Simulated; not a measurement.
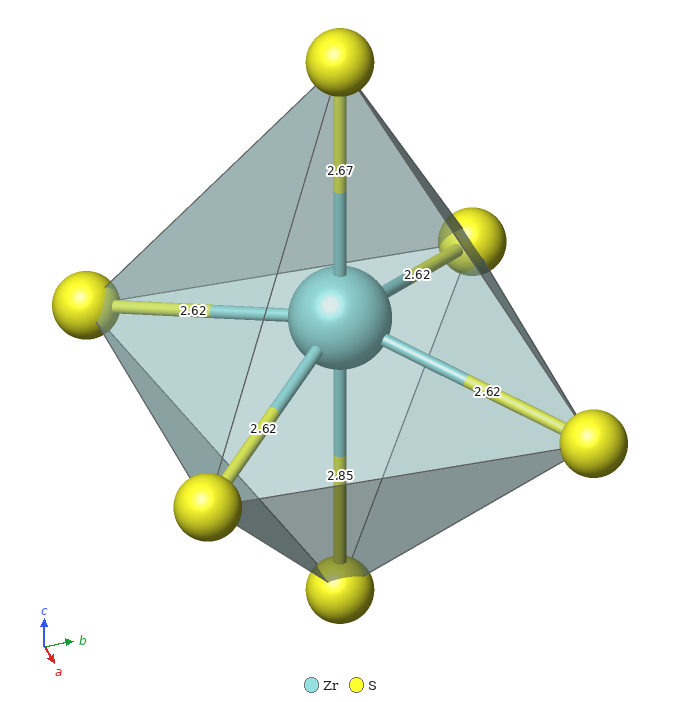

The ZrS6 unit about Zr in ZrS. Origin: coordinates from a relaxation with DFT PBE, scalar-relativistic, plane waves, PAW.

ZrS, space group P4/nmm:1 (No. 129), a = 3.610 Å, b = 3.610 Å, c = 5.521 Å, α = 90.00°, β = 90.00°, γ = 90.00°

```csv
site,Wyckoff,x,y,z
Zr,2c,0.0000,0.5000,0.8118
S,2c,0.0000,0.5000,0.2960
```

Compute the usual distortion measures of this polyhedron.

Answer. It is closest to the octahedron.

```
                                 measure       value
                        mean bond length     2.667 Å
     bond-length distortion index (Baur)       0.023
   effective coordination number (Hoppe)        5.83
    shape measure against the octahedron        1.33
shape measure against the trigonal prism       17.75
     centre off the ligands' centroid by      0.43 Å
                       polyhedral volume    23.98 Å³
                    quadratic elongation       1.038
                     bond-angle variance  128.4 deg²
```

The PBE cell relaxation behind this (4 atoms in its input) took 80 s (wall time) on one thread of Intel Xeon Platinum 8488C (Sapphire Rapids). The host was shared, so the time is rough. The program was a development build.
